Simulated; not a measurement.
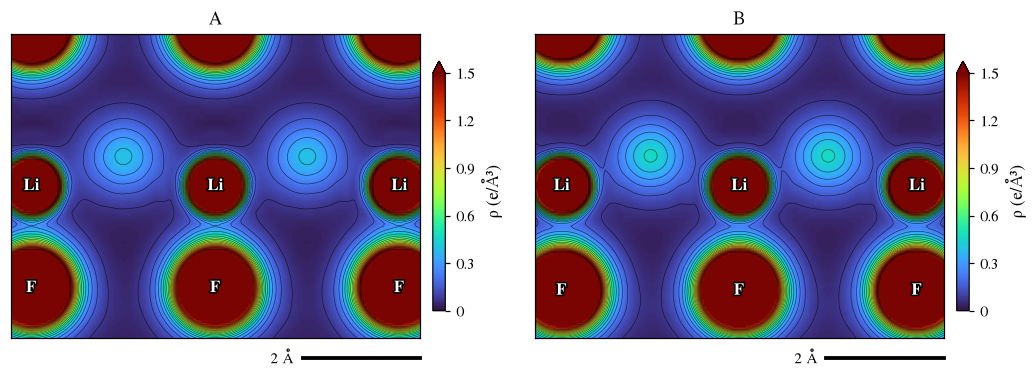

LiF. The valence charge density (pseudo) of two cells that differ in size and shape, on the (010) plane of each (indices in the axes of the calculation cell), at one length scale and on one colour scale: A has 9.5 Å³ an atom and B 9.1.

All numbers below come from an electronic-structure code, DFT PBE, scalar-relativistic, plane waves, PAW.

In a PAW calculation such maps are meaningful between the atoms, not at the nuclei.

What changes from the larger cell to the smaller?

From the larger cell to the smaller, the shortest Li–F contact goes from 1.74 to 1.78 Å, and the density at its midpoint from 0.56 to 0.5 e/Å³; the pressure goes from 6 to 9 GPa; the Kohn–Sham gap goes from 7.9 eV to 8.3 eV.

Run times: of two timed runs behind this (PBE single point), the shorter took 3.4 s of wall time and the longer 3.5 s, on one thread of Intel Xeon Platinum 8488C (Sapphire Rapids). Shared hosts; development build.
